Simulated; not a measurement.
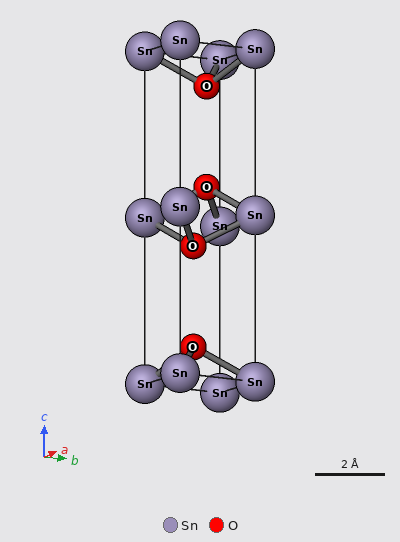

Figure 1. The input geometry (ball-and-stick view of the cell of the calculation, seen at an oblique angle).

**Run report: SnO2, single-point calculation**

- system: SnO2 (6 atoms in the cell)
- method: DFT PBE+D3(BJ), scalar-relativistic, plane waves, PAW, no spin polarisation

The structure derives from a Materials Project entry. Figures and captions count atoms from 1; the log counts them from 0 in places.

### Output
```
Engine: dft, x86_64-unknown-linux-gnu
Pseudopotentials: kind: paw
Pseudopotential: Sn, paw, valence charge 14, recommended cutoff 420 eV (normal), Sn.paw
Pseudopotential: O, paw, valence charge 6, recommended cutoff 420 eV (normal), O.paw
Functional definition: PBE
  parameter kappa = 0.804
  parameter beta = 0.06672455060314922
  exchange = pbe_x(kappa = kappa, mu = beta*pi^2/3)
  correlation = pbe_c(beta = beta)
Crystal: 6 atoms, lattice volume = 92.276 Å³
Basis set: ecut = 520 eV, 2473 PW (Γ), exchange–correlation on 50×50×150 points (8 copies of the dense FFT grid, shifted against one another)
Bands: 32, of which v1, the nominal top of the filled ones, is band 26 counted from 1 (25 counted from 0)
Symmetry: 24 space group operations
Space group: P63/mmc (ITA 194), of the structure as read, at distance tolerance 4.5e-5 Å
k-points: 57 of 576
Non-local potential: Sn, projectors of the file, l = 0: 2, l = 1: 2, l = 2: 2, l = 3: 2
Non-local potential: O, projectors of the file, l = 0: 2, l = 1: 2, l = 2: 1
PAW form: soft (Blöchl's): semilocal exchange-correlation on the pseudo side does not see the compensation charge
PAW one-centre angular grid: Sn, 590 points (default); XC on 64 Gauss nodes
PAW one-centre angular grid: O, 110 points (default); XC on 64 Gauss nodes
Initial density: superposition of atomic densities (neutral atoms: chi_scale 0, normalization atom), corrected by the library's trained network
Initial wavefunctions: pseudopotential atomic-orbital guess
Functional: x = pbe(κ = 0.804, μ = 0.2195149727645171), c = pbe(β = 0.06672455060314922)
SCF iter   1: F=—  HF=-14317.855472 eV  |F-HF|=—  |Δ(HF+E_count)|=         —  Δρ=1.57e-3  dr2=9.47e-4  ethr=1.77e-3  ⟨swp⟩=6.5  Hψ=8174  notcnv=0
preconditioner: auto → Resta (q_TF=auto, 2.480 Å⁻¹)  ε∞=3.3  [insulator: Δε(μ)=1.419 eV  Ē_g=18.328 eV  σ=0.050 eV  W_gap=1.00  n_scr=24 (ndim 8)  ℏωp=27.9 eV  f_vac=0.200  D(μ)=0.00/eV (n_scr^D=0)  ε∞_Penn≈3.3]
SCF iter   2: F=—  HF=-14317.857264 eV  |F-HF|=—  |Δ(HF+E_count)|=   1.79e-3  Δρ=8.48e-4  dr2=2.09e-4  ethr=1.82e-6  ⟨swp⟩=2.4  Hψ=3781  notcnv=0  defer=1
SCF iter   3: F=—  HF=-14317.857804 eV  |F-HF|=—  |Δ(HF+E_count)|=   5.39e-4  Δρ=3.12e-4  dr2=9.11e-5  ethr=4.01e-7  ⟨swp⟩=3.0  Hψ=3201  notcnv=0  defer=1
SCF iter   4: F=—  HF=-14317.857811 eV  |F-HF|=—  |Δ(HF+E_count)|=   7.48e-6  Δρ=7.11e-5  dr2=3.76e-6  ethr=1.75e-7  ⟨swp⟩=2.2  Hψ=2490  notcnv=0  defer=1
SCF iter   5: F=—  HF=-14317.857817 eV  |F-HF|=—  |Δ(HF+E_count)|=   5.41e-6  Δρ=2.39e-5  dr2=2.90e-7  ethr=7.23e-9  ⟨swp⟩=2.0  Hψ=3196  notcnv=0  defer=1
SCF iter   6: F=-14317.857818 eV  HF=-14317.857818 eV  |F-HF|=3.23e-9  |Δ(HF+E_count)|=   7.44e-7  Δρ=8.89e-6  dr2=6.30e-8  ethr=1.92e-10  ⟨swp⟩=14.3  Hψ=14918  notcnv=0
SCF 1 converged in 6 iterations: F = -14317.857818 eV  dr2 = 6.30e-8
  greatest PAW one-centre occupation: 0.995 electrons in one spin orbital (limit 2), on the Sn atom at site 1 (counted from 0), in its partial waves of l = 2
```

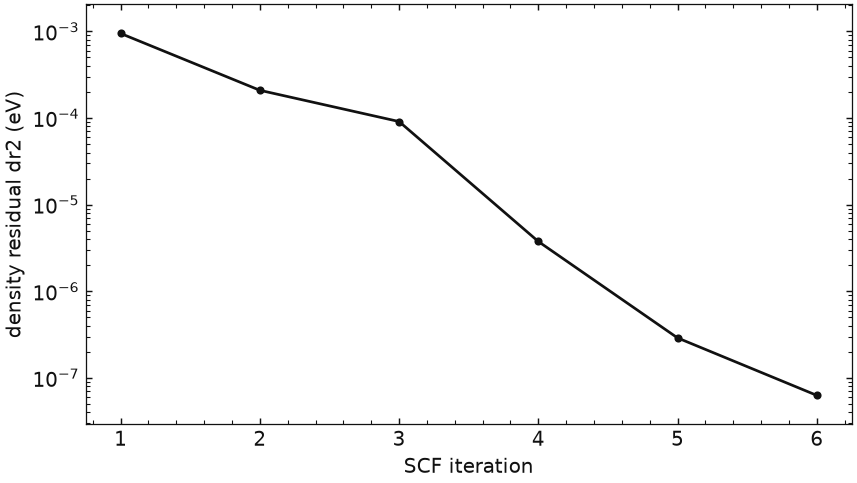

Figure 2. Convergence of the self-consistent field: density residual dr2 against the SCF iteration. The residual falls at every step.

```
SCF converged after 6 iterations
Free energy (F): -14317.857818 eV
Harris-Foulkes:  -14317.857818 eV  (|F-HF|=3.23e-9)
Internal energy: -14317.857818 eV  (E = F + TS)
E sigma→0 (E₀):  -14317.857818 eV
Fermi energy:    6.407394 eV
--- Per-component energies (eV) ---
  E_band       = -299.502716
  E_kinetic    = 1072.783252
  E_local      = -4264.180467  (includes V_loc(G=0)·N_el)
  E_nonlocal   = 133.137071
  E_hartree    = 2101.861579
  E_xc         = -1053.208591
  E_vxc        = -561.210350  (∫ρ·V_xc dr)
  E_paw        = -8924.380899  (= ΣΔE_a)
  E_vpaw       = -883.765894  (= ΣTr[D̂ρ^β])
  E_aug_tail   = 0.003053  (compensation charges beyond the density's cutoff)
  E_ewald      = -3382.881181
  E_disp       = -0.991633  (pairwise vdW)
  E_smearing   = -0.000000  (= −TS)
  E_closure    = -0.000000  (closes the sum)
  Σ components = -14317.857818   (vs F -14317.857818, Δ=0.00e0)
--- Forces (eV/Å), atoms counted from 1 ---
  atom   1  Sn     0.00000000    -0.00000000     0.00000000
  atom   2  Sn     0.00000000    -0.00000000     0.00000000
  atom   3  O      0.00000000    -0.00000000    -0.10491256
  atom   4  O     -0.00000000    -0.00000000     0.10491256
  atom   5  O     -0.00000000     0.00000000     0.10491256
  atom   6  O     -0.00000000     0.00000000    -0.10491256
  max |Σ_I F_I| component: 2.78e-17 eV/Å
--- Stress (GPa, compression-positive) ---
       -7.447924       0.000000       0.000000
        0.000000      -7.447924       0.000000
        0.000000       0.000000       2.224196
  P = ⅓ Tr σ = -4.2239 GPa (-42.239 kbar)
--- Band table (eV; the first three rows and the last of 57) ---
  k-point 0: bands = ["-14.6381", "-14.6360", "-14.3994", "-14.3994", "-14.3992", "-14.3992", "-14.2540", "-14.2540", "-14.2538", "-14.2538", "-12.3674", "-12.2878", "-10.6563", "-10.5346", "1.8037", "2.2984", "4.0345", "4.0345", "4.1028", "4.1028", "4.2459", "4.3959", "4.3959", "4.4641", "4.4641", "5.3115", "7.1166", "8.2062", "10.6019", "11.2782", "16.0610", "16.0610"]
  k-point 1: bands = ["-14.6378", "-14.6363", "-14.3994", "-14.3994", "-14.3992", "-14.3992", "-14.2539", "-14.2539", "-14.2538", "-14.2538", "-12.3563", "-12.3001", "-10.6378", "-10.5518", "1.8633", "2.2079", "4.0431", "4.0431", "4.0910", "4.0910", "4.3931", "4.4077", "4.4077", "4.4555", "4.4555", "5.1249", "7.3104", "8.0613", "10.7064", "11.1807", "16.0819", "16.0819"]
  k-point 2: bands = ["-14.6371", "-14.6371", "-14.3993", "-14.3993", "-14.3993", "-14.3993", "-14.2539", "-14.2539", "-14.2539", "-14.2539", "-12.3289", "-12.3289", "-10.5942", "-10.5942", "2.0212", "2.0212", "4.0655", "4.0655", "4.0655", "4.0655", "4.4332", "4.4332", "4.4332", "4.4332", "4.7428", "4.7428", "7.7062", "7.7062", "10.9466", "10.9466", "16.1337", "16.1337"]
  k-point 56: bands = ["-14.7782", "-14.7782", "-14.7721", "-14.7721", "-14.2796", "-14.2796", "-14.2576", "-14.2576", "-14.2574", "-14.2574", "-10.2817", "-10.2817", "-10.2048", "-10.2048", "-1.0878", "-1.0878", "1.8428", "1.8428", "1.8958", "1.8958", "2.9152", "2.9152", "5.0395", "5.0395", "5.5058", "5.5058", "11.2446", "11.2446", "14.2997", "14.2997", "15.7040", "15.7040"]
```

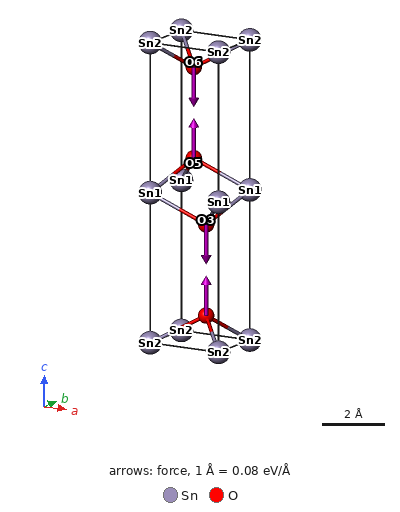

Figure 3. Forces on the atoms as pink arrows (ball-and-stick view of the cell of the calculation, seen slightly off an axis; atoms are numbered from 1 in the order of the input). The largest act on all 4 O atoms (0.10 eV/Å). The geometry is not a stationary point of this energy.

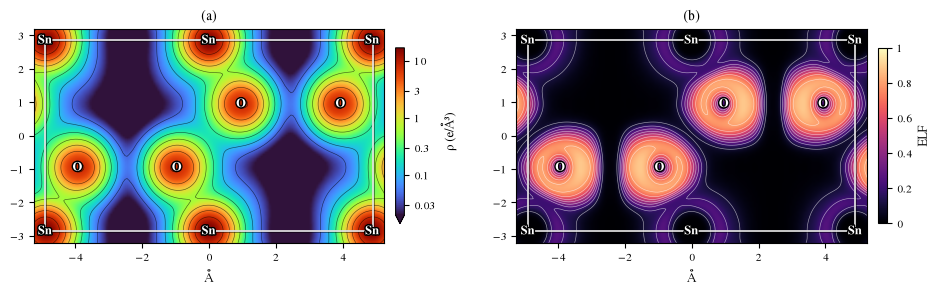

Figure 4. (a) valence charge density (pseudo); (b) electron localisation function on the (110) plane of the conventional cell. The plane passes through Sn and O nuclei. Sn–O (2.13 Å): the density is about 0.59 e/Å³ at the midpoint; the ELF is about 0.25 at the midpoint. Away from the nuclei the density in this plane falls to 0.004 e/Å³ at its lowest. The fields are those of the smooth PAW valence density.

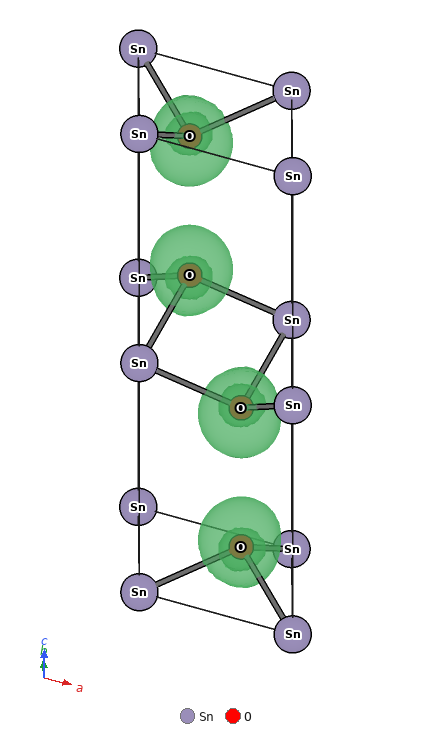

Figure 5. Isosurface of the ELF at 0.75 (green), seen at an oblique angle. Core shells and regions of very low density are left out. Sticks mark near contacts. The outline is the cell set on symmetry axes. Values along some short contacts: Sn–O (2.13 Å): the ELF is about 0.25 at the midpoint.

The run was set up as follows.

### Input file
```yaml
crystal:
  lattice:
    - [3.2981634016, 0.0, 0.0]
    - [-1.6490817008, 2.8562932916, 0.0]
    - [0.0, 0.0, 9.7952154864]
  atoms:
    - { symbol: Sn, position: [0.0, 0.0, 0.5] }
    - { symbol: Sn, position: [0.0, 0.0, 0.0] }
    - { symbol: O, position: [0.6666666667, 0.3333333333, 0.4017901367] }
    - { symbol: O, position: [0.6666666667, 0.3333333333, 0.0982098633] }
    - { symbol: O, position: [0.3333333333, 0.6666666667, 0.5982098633] }
    - { symbol: O, position: [0.3333333333, 0.6666666667, 0.9017901367] }
basis:
  ecutwfc: 520.0
kpoints:
  mp_grid: { grid: [12, 12, 4] }
hamiltonian:
  xc: pbe
  dispersion: d3bj
scf:
  occupations: { method: gaussian, width: 0.05 }
output:
  forces: true
  stress: true
  eigenvalues: true
  write_density: true
  write_potential: true
  elf: true
  volumetric_format: npy
```

Run as:
```bash
dft run input.yaml --threads 1 --pin off --max-ram 2048MiB --backend cpu --events-out ev --progress --plain --runs-dir out
```

### Results in brief

| quantity | value |
| --- | --- |
| outcome | converged |
| space group (tolerance 0.01 Å) | P6₃/mmc (194) |
| electrons treated | 52 |
| free energy | −14317.8578 eV |
| Fermi energy | 6.407 eV |
| gap on the k-point mesh | 1.42 eV |
| pressure | −4.22 GPa |
| largest force (length of the vector) | 0.105 eV/Å |
| hardware | 1 thread of AMD EPYC (Zen 5), 10 GiB of memory available, shared host |
| wall time | 4.1 s |
| peak memory | 0.51 GiB |
